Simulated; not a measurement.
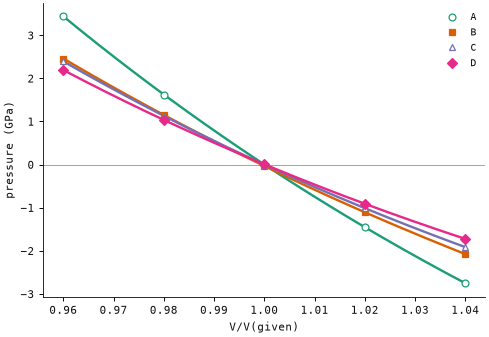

The figure shows the pressure against V/V(given), with one curve for each compound, for BeTe, CdS, GaP and InAs (all in space group F-43m (No. 216)). The labels are replaced by letters.

How it was computed, with an electronic-structure code: plane-wave density functional theory, PAW datasets, Gaussian smearing 0.05 eV: equation of state, the given cell scaled in volume with shape and atoms relaxed at each volume; third-order Birch-Murnaghan fit. Level: PBE, no spin polarisation.

PAW set soft_2; wave cutoff 420 eV; k mesh 10×10×10; symmetry use detected.

Which letter stands for which compound?

Answer. A: GaP; B: BeTe; C: CdS; D: InAs.

Time and hardware: 20 of the runs behind this (PBE single point) took 0.51 to 9.7 s of wall time each (median 0.86 s), on 2 to 4 threads of various AMD EPYC, Arm Neoverse and Intel Xeon processors. Shared hosts; development build.
